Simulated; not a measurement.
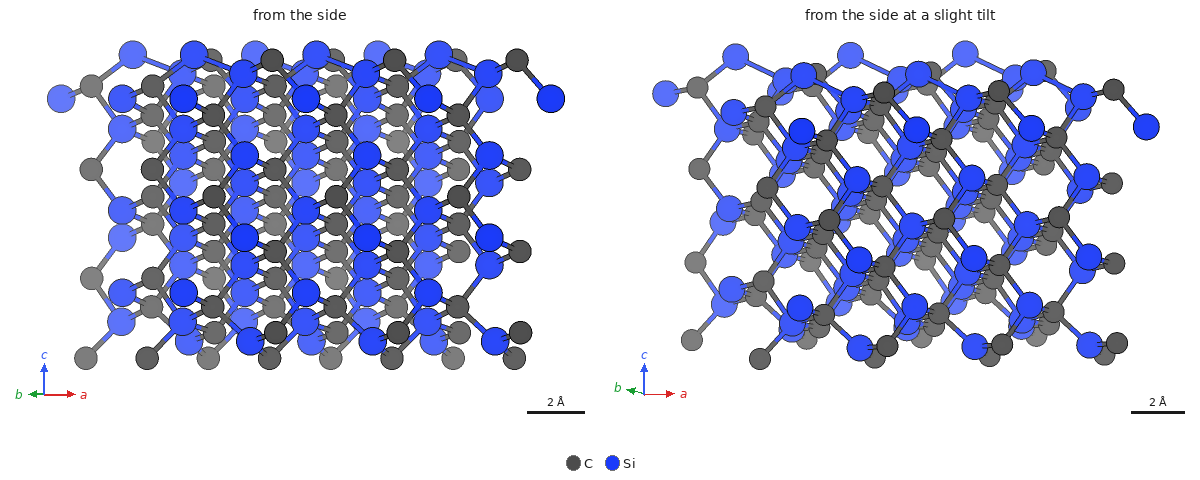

A ball-and-stick picture of a periodic slab, seen from the side and from the side at a slight tilt. The surface normal points up in side views; the vacuum is left out. 3×2 cells are drawn in the plane, with atoms at the edges repeated.

The cell holds 12 Si, 12 C. The slab was cut from bulk SiC (F-43m).

Which elements lie outermost on each side?

Answer. The top face ends in C and Si, the bottom face in C. The faces differ, so the slab can carry a dipole.

What is its extent along the surface normal?

Answer. About 11 Å from the lowest to the highest atom.

What is the orientation of the surface?

Answer. (2 1 0).

Run with an electronic-structure code, DFT r2SCAN, scalar-relativistic, plane waves, PAW and these settings: plane-wave cutoff 500 eV, k-point mesh 7×6×1, Gaussian smearing of 0.05 eV, no spin polarisation.

Where are the valence and conduction edges, measured from the vacuum above the top face?

Answer. The valence edge lies 5.17 eV below it (ionisation potential) and the conduction edge 4.39 eV (electron affinity). These are Kohn-Sham band edges, only estimates of the true removal and addition energies, and on cut faces they can belong to dangling-bond states in place of the bulk bands.

The model was built from a structure based on an entry of the Crystallography Open Database, from which, or from its relaxed cell, a slab was cut. The atoms were relaxed in a fixed cell with the program, DFT r2SCAN, scalar-relativistic, plane waves, PAW.

Cost: the r2SCAN relaxation behind this (24 atoms in its input) needed 21 min on 2 threads of Arm Neoverse V1, with a peak memory of 2.4 GiB. Command: `dft run input.yaml --threads 2 --pin off --max-ram 5120MiB --backend cpu --events-out ev --progress --plain --runs-dir out`. The host was shared with other jobs. The program was a development build.
